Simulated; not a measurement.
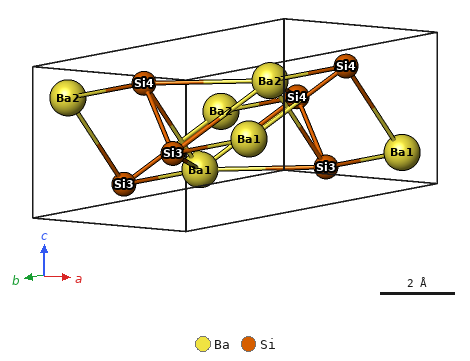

The structure as given in the input (ball-and-stick view of the cell 2 times as large as that of the calculation, set on its symmetry axes, seen at an oblique angle; atoms are numbered from 1 in the order of the input).

# BaSi: geometry relaxation

The run: geometry relaxation of BaSi (Cmcm, 4 atoms in the cell). Method and program: DFT LDA, scalar-relativistic, plane waves, PAW, no spin polarisation.

The structure derives from an entry of the Crystallography Open Database. Figures and captions count atoms from 1; the log counts them from 0 in places.

The program's output
```
Engine: dft, aarch64-unknown-linux-gnu
Pseudopotentials: kind: paw
Pseudopotential: Ba, paw, valence charge 10, recommended cutoff 420 eV (normal), Ba.paw
Pseudopotential: Si, paw, valence charge 4, recommended cutoff 420 eV (normal), Si.paw
Functional definition: SPW92
  exchange = slater_x
  correlation = pw_c
Crystal: 4 atoms, lattice volume = 126.263 Å³
Basis set: ecut = 420 eV, 2457 PW (Γ)
Bands: 18, of which v1, the nominal top of the filled ones, is band 14 counted from 1 (13 counted from 0)
Symmetry: 8 space group operations
Space group: Cmcm (ITA 63), of the structure as read, at distance tolerance 5.0e-5 Å
k-points: 186 of 1000
Non-local potential: Ba, projectors of the file, l = 0: 3, l = 1: 2, l = 2: 2, l = 3: 2
Non-local potential: Si, projectors of the file, l = 0: 2, l = 1: 2, l = 2: 2
PAW form: soft (Blöchl's): semilocal exchange-correlation on the pseudo side does not see the compensation charge
PAW frozen core: Ba, regenerated for the run's functional, and the local potential with it (the file was generated under x = pbe(κ = 0.804, μ = 0.2195149727645171), c = pbe(β = 0.06672455060314922))
PAW frozen core: Si, regenerated for the run's functional, and the local potential with it (the file was generated under x = pbe(κ = 0.804, μ = 0.2195149727645171), c = pbe(β = 0.06672455060314922))
PAW one-centre angular grid: Ba, 194 points (default); XC on 64 Gauss nodes
PAW one-centre angular grid: Si, 110 points (default); XC on 64 Gauss nodes
Initial density: superposition of atomic densities (neutral atoms: chi_scale 0, normalization atom), corrected by the library's trained network
Initial wavefunctions: pseudopotential atomic-orbital guess
Functional: x = slater, c = lda
SCF iter   1: F=—  HF=-12778.463538 eV  |F-HF|=—  |Δ(HF+E_count)|=         —  Δρ=4.01e-3  dr2=3.80e-2  ethr=1.77e-3  ⟨swp⟩=7.0  Hψ=20106  notcnv=0
preconditioner: auto → Kerker (q_TF=auto, 2.123 Å⁻¹)  [metal: Δε(μ)=0.004 eV  Ē_g=9.752 eV  σ=0.100 eV  W_gap=0.02  n_scr=26 (ndim 8)  ℏωp=16.2 eV  f_vac=0.000  D(μ)=1.34/eV (n_scr^D=6)]
SCF iter   2: F=—  HF=-12778.457608 eV  |F-HF|=—  |Δ(HF+E_count)|=   5.93e-3  Δρ=2.38e-3  dr2=1.54e-2  ethr=1.36e-4  ⟨swp⟩=1.1  Hψ=4884  notcnv=0
SCF iter   3: F=—  HF=-12778.454322 eV  |F-HF|=—  |Δ(HF+E_count)|=   3.29e-3  Δρ=3.71e-4  dr2=1.88e-4  ethr=5.50e-5  ⟨swp⟩=2.0  Hψ=4149  notcnv=0
SCF iter   4: F=—  HF=-12778.454315 eV  |F-HF|=—  |Δ(HF+E_count)|=   7.15e-6  Δρ=1.24e-4  dr2=2.77e-5  ethr=6.73e-7  ⟨swp⟩=2.9  Hψ=6010  notcnv=0
SCF iter   5: F=—  HF=-12778.454312 eV  |F-HF|=—  |Δ(HF+E_count)|=   2.97e-6  Δρ=2.45e-5  dr2=1.24e-6  ethr=9.88e-8  ⟨swp⟩=2.3  Hψ=5331  notcnv=0
SCF iter   6: F=-12778.454312 eV  HF=-12778.454312 eV  |F-HF|=1.45e-8  |Δ(HF+E_count)|=   9.80e-8  Δρ=6.05e-6  dr2=7.01e-8  ethr=3.57e-10  ⟨swp⟩=7.4  Hψ=19645  notcnv=0
SCF 1 converged in 6 iterations: F = -12778.454312 eV  dr2 = 7.01e-8
  greatest PAW one-centre occupation: 0.956 electrons in one spin orbital (limit 2), on the Ba atom at site 1 (counted from 0), in its partial waves of l = 0
relax step   1: F+E_penalty+E_count = -12778.45431243 eV  Δ(F+E_penalty+E_count) = +0.000e0 eV  max|allowed force component| = 7.083e-2 eV/Å  Δτ_max = 0.0000 Å  P = -2.826 GPa  Ω = 126.263 Å³  (6 SCF iters, dr2 threshold 1.00e-7 eV, accepted)
Crystal: 4 atoms, lattice volume = 117.383 Å³
Basis set: ecut = 420 eV, 2311 PW (Γ)
Initial density: handed on by an earlier stage of this run
Initial wavefunctions: those handed on with the density
iter 1 solved again at ethr=1.58e-5 eV; its pass at ethr=3.10e-3 eV (dr2=4.44e-3 eV) is discarded
SCF iter   1: F=—  HF=-12778.538440 eV  |F-HF|=—  |Δ(HF+E_count)|=         —  Δρ=1.84e-3  dr2=4.56e-3  ethr=1.58e-5  ⟨swp⟩=2.6  Hψ=24736  notcnv=0
preconditioner: auto → Kerker (q_TF=auto, 2.149 Å⁻¹)  [metal: Δε(μ)=0.002 eV  Ē_g=9.771 eV  σ=0.100 eV  W_gap=0.01  n_scr=26 (ndim 8)  ℏωp=16.8 eV  f_vac=0.000  D(μ)=1.33/eV (n_scr^D=6)]
SCF iter   2: F=—  HF=-12778.537597 eV  |F-HF|=—  |Δ(HF+E_count)|=   8.43e-4  Δρ=1.11e-3  dr2=1.77e-3  ethr=1.58e-5  ⟨swp⟩=1.0  Hψ=3348  notcnv=0
SCF iter   3: F=—  HF=-12778.537221 eV  |F-HF|=—  |Δ(HF+E_count)|=   3.76e-4  Δρ=1.60e-4  dr2=5.71e-5  ethr=6.32e-6  ⟨swp⟩=2.2  Hψ=5642  notcnv=0
SCF iter   4: F=—  HF=-12778.537218 eV  |F-HF|=—  |Δ(HF+E_count)|=   3.16e-6  Δρ=4.23e-5  dr2=4.39e-6  ethr=2.04e-7  ⟨swp⟩=2.4  Hψ=5669  notcnv=0
SCF iter   5: F=-12778.537217 eV  HF=-12778.537217 eV  |F-HF|=2.46e-7  |Δ(HF+E_count)|=   2.53e-7  Δρ=1.03e-5  dr2=3.76e-7  ethr=1.43e-9  ⟨swp⟩=4.9  Hψ=19668  notcnv=0
SCF 2 converged in 5 iterations: F = -12778.537217 eV  dr2 = 3.76e-7
  greatest PAW one-centre occupation: 0.957 electrons in one spin orbital (limit 2), on the Ba atom at site 1 (counted from 0), in its partial waves of l = 0
relax step   2: F+E_penalty+E_count = -12778.53721710 eV  Δ(F+E_penalty+E_count) = -8.290e-2 eV  max|allowed force component| = 2.202e-1 eV/Å  Δτ_max = 0.0229 Å  P = -0.220 GPa  Ω = 117.383 Å³  energy of the carried Pulay correction = +7.148e-4 eV  (5 SCF iters, dr2 threshold 4.00e-7 eV, accepted)
Crystal: 4 atoms, lattice volume = 116.128 Å³
Basis set: ecut = 420 eV, 2307 PW (Γ)
iter 1 solved again at ethr=4.48e-5 eV; its pass at ethr=3.10e-3 eV (dr2=1.25e-2 eV) is discarded
SCF iter   1: F=—  HF=-12778.547754 eV  |F-HF|=—  |Δ(HF+E_count)|=         —  Δρ=1.73e-3  dr2=1.33e-2  ethr=4.48e-5  ⟨swp⟩=1.8  Hψ=20512  notcnv=0
preconditioner: auto → Kerker (q_TF=auto, 2.152 Å⁻¹)  [metal: Δε(μ)=0.003 eV  Ē_g=9.800 eV  σ=0.100 eV  W_gap=0.02  n_scr=26 (ndim 8)  ℏωp=16.9 eV  f_vac=0.000  D(μ)=1.36/eV (n_scr^D=6)]
SCF iter   2: F=—  HF=-12778.545693 eV  |F-HF|=—  |Δ(HF+E_count)|=   2.06e-3  Δρ=1.07e-3  dr2=5.83e-3  ethr=4.48e-5  ⟨swp⟩=1.0  Hψ=3348  notcnv=0
SCF iter   3: F=—  HF=-12778.544143 eV  |F-HF|=—  |Δ(HF+E_count)|=   1.55e-3  Δρ=2.25e-4  dr2=6.26e-5  ethr=2.08e-5  ⟨swp⟩=2.7  Hψ=5372  notcnv=0
SCF iter   4: F=—  HF=-12778.544139 eV  |F-HF|=—  |Δ(HF+E_count)|=   4.82e-6  Δρ=4.65e-5  dr2=1.14e-5  ethr=2.23e-7  ⟨swp⟩=2.3  Hψ=5648  notcnv=0
SCF iter   5: F=-12778.544136 eV  HF=-12778.544136 eV  |F-HF|=3.72e-8  |Δ(HF+E_count)|=   2.68e-6  Δρ=9.65e-6  dr2=1.16e-7  ethr=1.43e-9  ⟨swp⟩=6.0  Hψ=20416  notcnv=0
SCF 3 converged in 5 iterations: F = -12778.544136 eV  dr2 = 1.16e-7
relax step   3: F+E_penalty+E_count = -12778.54413585 eV  Δ(F+E_penalty+E_count) = -6.919e-3 eV  max|allowed force component| = 9.608e-2 eV/Å  Δτ_max = 0.0333 Å  P = +0.110 GPa  Ω = 116.128 Å³  energy of the carried Pulay correction = +8.201e-4 eV  (5 SCF iters, dr2 threshold 4.00e-7 eV, accepted)
Crystal: 4 atoms, lattice volume = 116.397 Å³
iter 1 solved again at ethr=3.16e-7 eV; its pass at ethr=3.10e-3 eV (dr2=8.86e-5 eV) is discarded
SCF iter   1: F=—  HF=-12778.545065 eV  |F-HF|=—  |Δ(HF+E_count)|=         —  Δρ=2.45e-4  dr2=1.21e-4  ethr=3.16e-7  ⟨swp⟩=2.4  Hψ=21849  notcnv=0
preconditioner: auto → Kerker (q_TF=auto, 2.152 Å⁻¹)  [metal: Δε(μ)=0.004 eV  Ē_g=9.811 eV  σ=0.100 eV  W_gap=0.02  n_scr=26 (ndim 8)  ℏωp=16.9 eV  f_vac=0.000  D(μ)=1.35/eV (n_scr^D=6)]
SCF iter   2: F=—  HF=-12778.545043 eV  |F-HF|=—  |Δ(HF+E_count)|=   2.24e-5  Δρ=1.43e-4  dr2=4.45e-5  ethr=3.16e-7  ⟨swp⟩=1.5  Hψ=3856  notcnv=0
SCF iter   3: F=—  HF=-12778.545030 eV  |F-HF|=—  |Δ(HF+E_count)|=   1.22e-5  Δρ=1.59e-5  dr2=9.00e-7  ethr=1.59e-7  ⟨swp⟩=2.3  Hψ=4794  notcnv=0
SCF iter   4: F=-12778.545030 eV  HF=-12778.545030 eV  |F-HF|=2.67e-8  |Δ(HF+E_count)|=   2.22e-7  Δρ=5.08e-6  dr2=5.93e-8  ethr=1.43e-9  ⟨swp⟩=6.4  Hψ=17088  notcnv=0
SCF 4 converged in 4 iterations: F = -12778.545030 eV  dr2 = 5.93e-8
relax step   4: F+E_penalty+E_count = -12778.54503015 eV  Δ(F+E_penalty+E_count) = -8.943e-4 eV  max|allowed force component| = 8.308e-4 eV/Å  Δτ_max = 0.0079 Å  P = -0.004 GPa  Ω = 116.397 Å³  energy of the carried Pulay correction = +7.974e-4 eV  (4 SCF iters, dr2 threshold 4.00e-7 eV, accepted)
Initial wavefunctions: pseudopotential atomic-orbital guess (no wavefunctions were taken with the density)
iter 1 solved again at ethr=2.21e-7 eV; its pass at ethr=3.10e-3 eV (dr2=6.20e-5 eV) is discarded
SCF iter   1: F=—  HF=-12778.544484 eV  |F-HF|=—  |Δ(HF+E_count)|=         —  Δρ=3.01e-5  dr2=1.36e-7  ethr=2.21e-7  ⟨swp⟩=3.1  Hψ=29844  notcnv=0
preconditioner: auto → Kerker (q_TF=auto, 2.152 Å⁻¹)  [metal: Δε(μ)=0.004 eV  Ē_g=9.810 eV  σ=0.100 eV  W_gap=0.02  n_scr=26 (ndim 8)  ℏωp=16.9 eV  f_vac=0.000  D(μ)=1.35/eV (n_scr^D=6)]
SCF iter   2: F=—  HF=-12778.544485 eV  |F-HF|=—  |Δ(HF+E_count)|=   8.24e-7  Δρ=1.58e-5  dr2=5.14e-8  ethr=4.84e-10  ⟨swp⟩=2.1  Hψ=5790  notcnv=0
SCF iter   3: F=—  HF=-12778.544485 eV  |F-HF|=—  |Δ(HF+E_count)|=   1.18e-7  Δρ=1.22e-6  dr2=3.25e-9  ethr=1.83e-10  ⟨swp⟩=2.5  Hψ=4959  notcnv=0
SCF iter   4: F=—  HF=-12778.544485 eV  |F-HF|=—  |Δ(HF+E_count)|=  1.89e-10  Δρ=2.17e-7  dr2=1.25e-10  ethr=1.16e-11  ⟨swp⟩=2.6  Hψ=4996  notcnv=0
SCF iter   5: F=-12778.544485 eV  HF=-12778.544485 eV  |F-HF|=1.82e-12  |Δ(HF+E_count)|=  3.64e-11  Δρ=6.91e-8  dr2=5.42e-12  ethr=1.00e-12  ⟨swp⟩=5.0  Hψ=14008  notcnv=0
SCF 5 converged in 5 iterations: F = -12778.544485 eV  dr2 = 5.42e-12
relax step   5: F+E_penalty+E_count = -12778.54448527 eV  Δ(F+E_penalty+E_count) = +5.449e-4 eV  max|allowed force component| = 1.075e-3 eV/Å  Δτ_max = 0.0000 Å  P = -0.011 GPa  Ω = 116.397 Å³  stress off target by 3.63e-2 GPa  SCF on the basis re-selected at this cell (its energy is not comparable with the rows above)  (5 SCF iters)
```

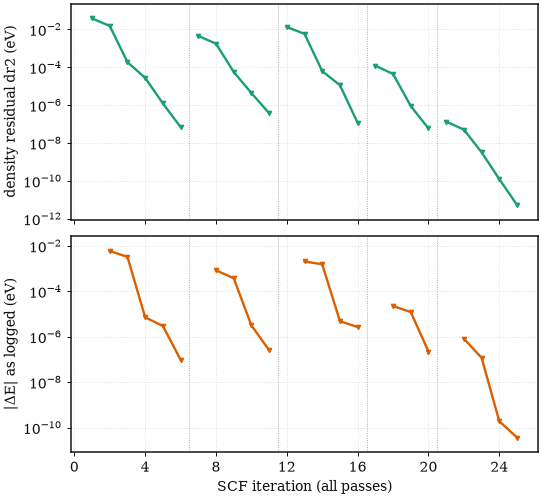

Convergence of the self-consistent field: density residual dr2 and size of the energy change against the SCF iteration. The dotted lines part the SCF passes of the relaxation: geometry steps, rejected trials and re-solves on a re-selected basis. The 5 passes take 4 to 6 iterations each, 25 in all.

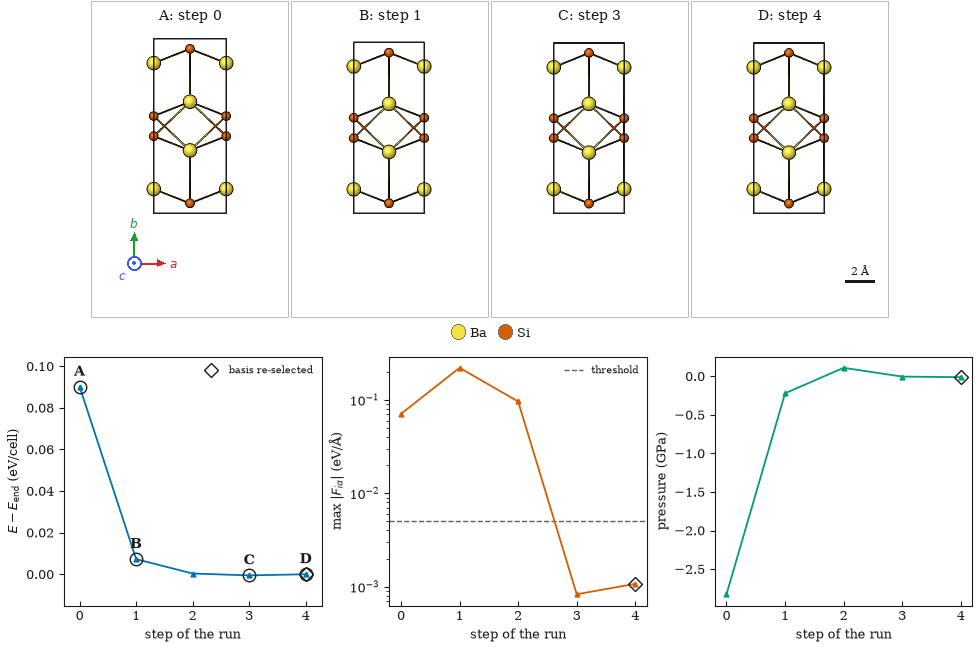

Frames of the relaxation (ball-and-stick view of the cell 2 times as large as that of the calculation, set on its symmetry axes, along the c axis) above the curves, on which the letters mark them (the first geometry is step 0 here and step 1 in the log).

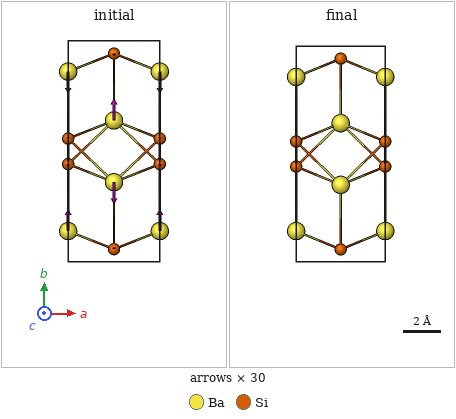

Before (left) and after (right) the relaxation, at one scale (ball-and-stick view of the cell 2 times as large as that of the calculation, set on its symmetry axes, along the c axis). The pink arrows give the displacements (without the part carried along by the change of the cell), magnified 30 times. The energy falls by 90.7 meV per cell of the calculation in 3 geometry steps. The largest force component goes from 0.071 to 0.0011 eV/Å. Pressure: −2.83 GPa at the start and −0.01 GPa at the end. The largest moves relative to the cell, 0.041 Å, are those of Ba1 and Ba2. Largest moves by element: Ba 0.041 Å, Si 0.005 Å. The drawn cell changes as follows: a 5.026 → 4.884 Å (−2.8 %), b 12.123 → 11.828 Å (−2.4 %), c 4.144 → 4.029 Å (−2.8 %); the volume changes by −7.8 %. Among the contacts that change: Ba1–Si3 3.672 → 3.538 Å, Ba1–Si4 3.405 → 3.321 Å, Si3–Si4 2.499 → 2.438 Å. The space group stays Cmcm (No. 63). A last SCF at the same geometry on a re-selected plane-wave basis shifts the energy by +0.5 meV per cell of the calculation. (Atoms are counted from 1 in the order of the input.)

```
basis re-selected at this cell: Δ(F+E_penalty+E_count) = +5.449e-4 eV, ΔP = -0.008 GPa vs the last step (what re-selecting the basis moved, of the pressure what is left beyond the Pulay correction that the steps carried, after the strain that the cell walked since its last selection, with what the two solves' SCF thresholds leave and, on support functions, any second-order correction that the steps lacked; it is no measure of the basis error at this ecutwfc). The dense FFT grid was sized anew with the basis: this SCF ran on 45×45×27 points, the steps before it on 45×45×30, so part of this shift can come from that change (see relax.cell in the input reference). This SCF's stress stands 3.63e-2 GPa from its target on what of the cell is left free (relax.cell.stress_tol is 5.00e-2 GPa) and its largest allowed force component is 1.08e-3 eV/Å (relax.f_tol is 5.00e-3 eV/Å): within both
SCF converged after 5 iterations
Free energy (F): -12778.544485 eV
Harris-Foulkes:  -12778.544485 eV  (|F-HF|=1.82e-12)
Internal energy: -12778.537711 eV  (E = F + TS)
E sigma→0 (E₀):  -12778.541098 eV
Entropy (-TS):   -0.006774 eV (-1.694 meV/atom)
Fermi energy:    8.839863 eV
--- Per-component energies (eV) ---
  E_band       = -63.657135
  E_kinetic    = 420.874849
  E_local      = -564.924421  (includes V_loc(G=0)·N_el)
  E_nonlocal   = 174.536627
  E_hartree    = 178.482537
  E_xc         = -445.106375
  E_vxc        = -368.270822  (∫ρ·V_xc dr)
  E_paw        = -11087.531136  (= ΣΔE_a)
  E_vpaw       = -82.838440  (= ΣTr[D̂ρ^β])
  E_aug_tail   = 0.000008  (compensation charges beyond the density's cutoff)
  E_ewald      = -1455.603493
  E_core_change = 0.733693  (= ΣΔE_core)
  E_smearing   = -0.006774  (= −TS)
  E_closure    = -0.000000  (closes the sum)
  Σ components = -12778.544485   (vs F -12778.544485, Δ=0.00e0)
--- Forces (eV/Å), atoms counted from 1 ---
  atom   1  Ba     0.00000000     0.00107502    -0.00000000
  atom   2  Ba     0.00000000    -0.00107502     0.00000000
  atom   3  Si     0.00000000     0.00040053     0.00000000
  atom   4  Si     0.00000000    -0.00040053    -0.00000000
  max |Σ_I F_I| component: 0.00e0 eV/Å
--- Stress (GPa, compression-positive) ---
        0.005708       0.000000       0.000000
        0.000000      -0.003910       0.000000
        0.000000       0.000000      -0.036274
  P = ⅓ Tr σ = -0.0115 GPa (-0.115 kbar)
--- Band table (eV; the first three rows and the last of 186) ---
  k-point 0: bands = ["-19.1354", "-18.9702", "-4.8977", "-4.4431", "-4.2284", "-4.1528", "-3.9036", "-3.7938", "-0.6006", "3.8582", "6.8902", "7.0718", "7.3089", "8.0344", "10.1586", "10.3746", "11.0455", "11.5586"]
  k-point 1: bands = ["-19.1266", "-18.9692", "-4.8676", "-4.4281", "-4.2229", "-4.2208", "-3.9185", "-3.8889", "-0.4929", "3.8662", "6.4677", "6.8780", "7.4433", "8.5639", "9.8386", "10.1003", "11.2079", "11.2830"]
  k-point 2: bands = ["-19.1022", "-18.9677", "-4.7810", "-4.3883", "-4.3868", "-4.2103", "-4.1235", "-3.9667", "-0.1918", "3.7396", "5.7726", "6.8513", "7.7619", "8.9467", "9.3223", "9.5060", "10.7907", "11.0085"]
  k-point 185: bands = ["-19.0003", "-19.0003", "-5.0039", "-5.0039", "-4.2300", "-4.2300", "-4.0120", "-4.0120", "1.6757", "1.6757", "6.4476", "6.4476", "7.5716", "7.5716", "9.5809", "9.5809", "10.2367", "10.2367"]
--- Relaxed structure (4 steps of the walk, 4 accepted, 1 SCFs on fresh bases) ---
  F+E_penalty+E_count = -12778.54448527 eV   max|allowed force component| = 1.075e-3 eV/Å   (the final SCF, on the basis selected at the relaxed cell)
  cell:  # Å, volume = 116.3971 Å³
    - [2.4422128316893033, -5.914234489260452, 1.7513733211478997e-17]
    - [2.4422128316893033, 5.914234489260452, -1.7513733211478997e-17]
    - [-4.773024325278682e-34, -1.1974523653893049e-17, 4.029304714333717]
  atoms:
    - { symbol: Ba, position: [0.8571079716708478, 0.1428920283291521, 0.24999999999999997] }
    - { symbol: Ba, position: [0.1428920283291521, 0.8571079716708478, 0.7499999999999999] }
    - { symbol: Si, position: [0.5580077416333683, 0.4419922583666317, 0.24999999999999997] }
    - { symbol: Si, position: [0.4419922583666317, 0.5580077416333683, 0.7499999999999999] }
```

Trajectory as extended XYZ (Å, eV, eV/Å), 5 frames, from step=1 to step=5
```
4
Lattice="2.5131 -6.0615 0.0000 2.5131 6.0615 0.0000 0.0000 0.0000 4.1444" Properties=species:S:1:pos:R:3:forces:R:3 step=1 energy=-12778.45431 pressure_GPa=-2.83
Ba    2.5131   -4.3707    1.0361    0.0000  -0.0708   0.0000
Ba    2.5131    4.3707    3.1083    0.0000   0.0708   0.0000
Si    2.5131   -0.6985    1.0361    0.0000   0.0707   0.0000
Si    2.5131    0.6985    3.1083    0.0000  -0.0707   0.0000
4
Lattice="2.4446 -5.9339 0.0000 2.4446 5.9339 0.0000 0.0000 0.0000 4.0460" Properties=species:S:1:pos:R:3:forces:R:3 step=2 energy=-12778.53722 pressure_GPa=-0.22
Ba    2.4446   -4.2670    1.0115    0.0000   0.0896   0.0000
Ba    2.4446    4.2670    3.0345    0.0000  -0.0896   0.0000
Si    2.4446   -0.7062    1.0115    0.0000   0.2202   0.0000
Si    2.4446    0.7062    3.0345    0.0000  -0.2202   0.0000
4
Lattice="2.4393 -5.9051 0.0000 2.4393 5.9051 0.0000 0.0000 0.0000 4.0311" Properties=species:S:1:pos:R:3:forces:R:3 step=3 energy=-12778.54414 pressure_GPa=0.11
Ba    2.4393   -4.2139    1.0078    0.0000  -0.0041   0.0000
Ba    2.4393    4.2139    3.0233    0.0000   0.0041   0.0000
Si    2.4393   -0.6774    1.0078    0.0000  -0.0961   0.0000
Si    2.4393    0.6774    3.0233    0.0000   0.0961   0.0000
4
Lattice="2.4422 -5.9142 0.0000 2.4422 5.9142 0.0000 0.0000 0.0000 4.0293" Properties=species:S:1:pos:R:3:forces:R:3 step=4 energy=-12778.54503 pressure_GPa=-0.00
Ba    2.4422   -4.2240    1.0073    0.0000   0.0008   0.0000
Ba    2.4422    4.2240    3.0220    0.0000  -0.0008   0.0000
Si    2.4422   -0.6861    1.0073    0.0000   0.0006   0.0000
Si    2.4422    0.6861    3.0220    0.0000  -0.0006   0.0000
4
Lattice="2.4422 -5.9142 0.0000 2.4422 5.9142 0.0000 0.0000 0.0000 4.0293" Properties=species:S:1:pos:R:3:forces:R:3 step=5 energy=-12778.54449 pressure_GPa=-0.01
Ba    2.4422   -4.2240    1.0073    0.0000   0.0011   0.0000
Ba    2.4422    4.2240    3.0220    0.0000  -0.0011   0.0000
Si    2.4422   -0.6861    1.0073    0.0000   0.0004   0.0000
Si    2.4422    0.6861    3.0220    0.0000  -0.0004   0.0000
```

This output came from the following input.

The input
```yaml
crystal:
  lattice:
    - [2.5131057913, -6.0614629625, 0.0]
    - [2.5131057913, 6.0614629625, 0.0]
    - [0.0, 0.0, 4.144355218]
  atoms:
    - { symbol: Ba, position: [0.8605349151, 0.1394650849, 0.25] }
    - { symbol: Ba, position: [0.1394650849, 0.8605349151, 0.75] }
    - { symbol: Si, position: [0.5576144344, 0.4423855656, 0.25] }
    - { symbol: Si, position: [0.4423855656, 0.5576144344, 0.75] }
basis:
  ecutwfc: 420
kpoints:
  mp_grid: { grid: [10, 10, 10] }
hamiltonian:
  xc: lda
scf:
  occupations: { method: gaussian, width: 0.1 }
output:
  forces: true
  stress: true
  eigenvalues: true
relax:
  adjacent_minimum: "off"
  f_tol: 0.005
  max_steps: 50
  cell: { stress_tol: 0.05 }
```

Run as:
```bash
dft run input.yaml --threads 2 --pin off --max-ram 5120MiB --backend cpu --events-out ev --progress --plain --runs-dir out
```

Key numbers

- outcome: converged
- space group (tolerance 0.01 Å): Cmcm (63)
- electrons treated: 28
- free energy: −12778.5445 eV
- Fermi energy: 8.840 eV
- gap on the k-point mesh: none (metallic)
- pressure: −0.01 GPa
- final volume: 116.40 Å³
- largest force (length of the vector) at the end: 0.001 eV/Å
- final cell: a = 6.399 Å, b = 6.399 Å, c = 4.029 Å, α = 90.00°, β = 90.00°, γ = 135.12°
- hardware: 2 threads of Arm Neoverse V2, 112 GiB of memory available, shared host
- wall time: 67 s (CPU time 2.2 min)
- peak memory: 0.65 GiB
